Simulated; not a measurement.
## Electronic structure of Ga2SeS in real space

The calculation's input:

```
crystal:
  lattice:
    - [3.7237426633, 0.0, 0.0]
    - [-1.8618713316, 3.2248557436, 0.0]
    - [0.0, 0.0, 17.987261406]
  atoms:
    - { symbol: Ga, position: [0.1722092182, 0.6666748618, 0.3118543768] }
    - { symbol: Ga, position: [0.8100111382, 0.2977658509, 0.6881456232] }
    - { symbol: Ga, position: [0.8281452237, 0.3350161413, 0.8254511676] }
    - { symbol: Ga, position: [0.1726965856, 0.6666674773, 0.1745488324] }
    - { symbol: Se, position: [0.5055496484, 0.3333223374, 0.3792287343] }
    - { symbol: Se, position: [0.5100723666, 0.6979216926, 0.6207712657] }
    - { symbol: S, position: [0.4922534562, 0.6633735577, 0.8832403709] }
    - { symbol: S, position: [0.5061018301, 0.333337015, 0.1167596291] }
basis:
  ecutwfc: 420
kpoints:
  mp_grid: { grid: [9, 9, 2] }
hamiltonian:
  xc: pbe
  pseudopotentials: { kind: paw }
scf:
  occupations: { method: gaussian, width: 0.05 }
output:
  forces: true
  stress: true
  eigenvalues: true
  write_density: true
  write_potential: true
  elf: true
  volumetric_format: npy
```

Launched as:

```sh
dft run input.yaml --threads 2 --pin off --max-ram 4096MiB --backend cpu --events-out ev --progress --plain --runs-dir out
```

Below, planes, directions and counts refer to the conventional cell (a = 3.72 Å, b = 3.72 Å, c = 17.99 Å, α = 90.00°, β = 90.00°, γ = 120.00°).

Space group P1; a cell that goes back to a database of computed crystals (as listed there, or changed since), not necessarily the ambient phase; not relaxed (largest force 1.7 eV/Å).

Level of theory: DFT PBE, scalar-relativistic, plane waves, PAW.

The density is the valence pseudo-density of a PAW calculation; it isn't the true density close to the nuclei.

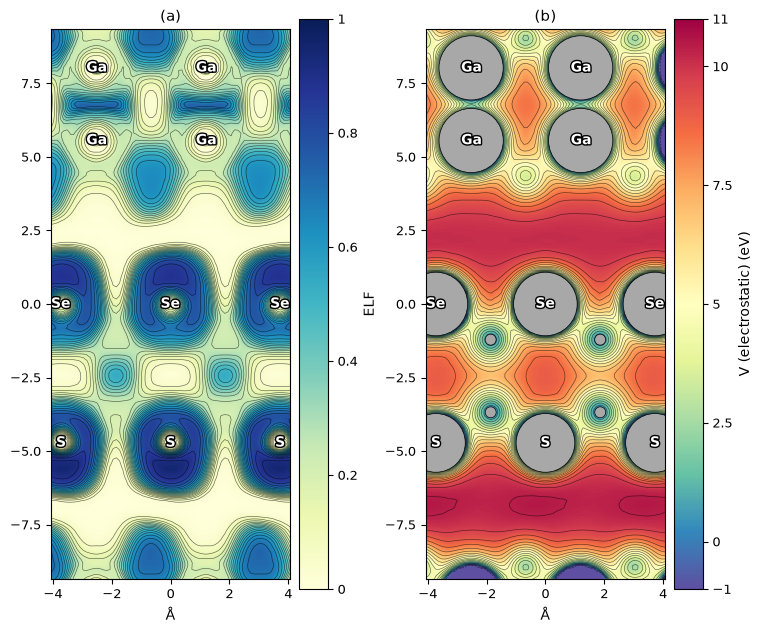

Figure 1. (a) ELF; (b) electrostatic potential (local pseudopotential plus Hartree) felt by an electron on the (010) plane of the conventional cell. Grey discs cover the atomic cores in the potential map.

What do the fields say about this system?

Answer. The section cuts through Ga, Se and S sites. Ga–Ga (2.47 Å): the ELF peaks at about 0.75 between the atoms. The ELF also peaks beside S and Se, away from the bonds: lone-pair regions. Outside the cores the potential energy rises away from the atoms and is highest about 2.1 Å from the nearest atoms; its zero is arbitrary.

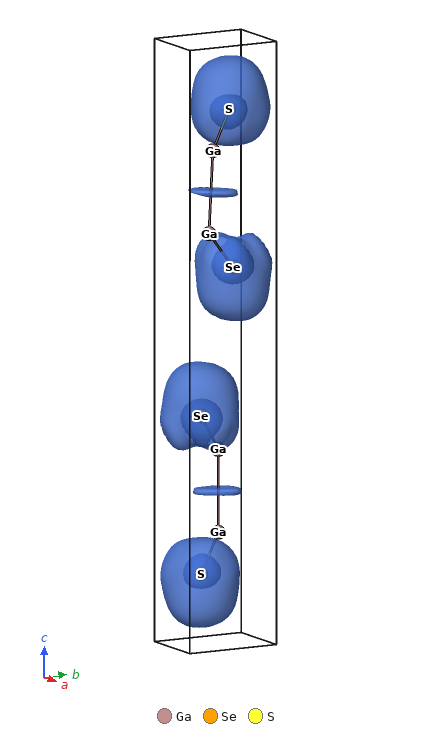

Figure 2. Isosurface of the electron localisation function at 0.7 (blue), seen at an oblique angle. Only the valence region is drawn (cores and ρ < 0.01 e/Å³ removed). Sticks mark near contacts.

Identify the bonds, lone pairs and shells in this picture.

Answer. The surface consists of two regions between bonded Ga–Ga atoms (shared pairs), two regions on S in which the atom's valence shell and bonds are merged and two regions on Se in which the atom's valence shell and bonds are merged, counted in one cell of 8 atoms. Regions shared between cells count once.


Ga–Se (2.28 Å): the ELF is about 0.70 at the midpoint. Ga–S (2.38 Å): the ELF peaks at about 0.90 in the valence shell of S, 0.8 Å from its nucleus, and is about 0.65 at the midpoint.

Metal or insulator at this level of theory?

Answer. It is gapped, with a Kohn–Sham gap of 1.6 eV at the computed k-points, an upper bound to the gap of this method.

Timing: the PBE single point behind this (8 atoms in its input) needed 2 min of wall time on 2 threads of Arm Neoverse N1, with a peak memory of 0.94 GiB. The host was shared, so the time is rough. The program was a development build.
